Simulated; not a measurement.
System: RbAuO12I4, space group C2 (No. 5), 18 atoms in the primitive cell, relaxed with r2SCAN.

Space group C2 (No. 5). a = 13.637 Å, b = 5.544 Å, c = 8.400 Å, α = 90.00°, β = 108.79°, γ = 90.00°
```csv
atom,site,symmetry,x,y,z
Rb,2a,2,0.0000,0.0523,0.0000
Au,2b,2,0.0000,0.2205,0.5000
I,4c,1,0.8217,0.4775,0.1673
I,4c,1,0.6542,0.0266,0.3450
O,4c,1,0.8992,0.2023,0.2696
O,4c,1,0.7023,0.3869,0.1973
O,4c,1,0.8012,0.3525,0.9604
O,4c,1,0.5294,0.0997,0.1998
O,4c,1,0.6501,0.1885,0.5290
O,4c,1,0.6183,0.7175,0.4087
```

Method: PBE, built-in PAW set, no spin polarisation, no spin-orbit coupling, 6×6×4 k mesh, 420 eV cutoff, Fermi-Dirac smearing of 0.02 eV.

Predict the main features of the density of states.

There is a gap; over the k points computed it is 2.30 eV (indirect; the smallest direct gap on the k mesh is 2.38 eV). Within the window shown, the tallest peak of the filled states lies 0.8 eV under the valence-band top, at about 24 states per eV and cell.

Spin-orbit coupling is left out, which matters for Au and I. LDA, GGA and most meta-GGA functionals understate gaps. The cell is at 4 GPa in this functional. The cell comes from a database of computed structures, and whether it is the stable form of this composition wasn't checked.

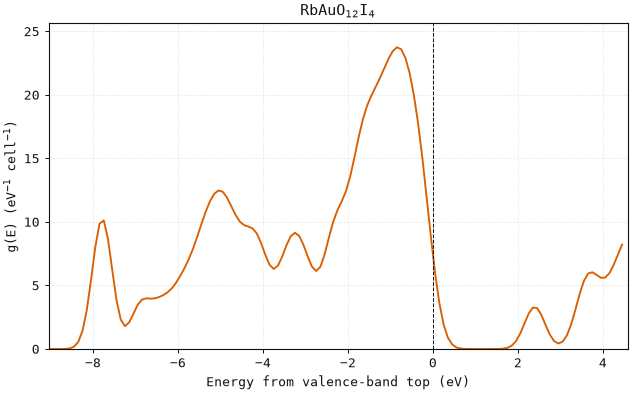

Density of states. Energies are counted from the top of the valence band. The DOS curve is built from the levels of the k mesh with Gaussians 0.55 eV wide, which also blur the band edges; ripples of that width can come from the mesh.

The PBE band structure behind this (18 atoms in its input) took 15 s of wall time on one NVIDIA H100 GPU, with 4 threads of AMD EPYC 7R13 (Zen 3). The host was shared with other jobs. The program was a development build.
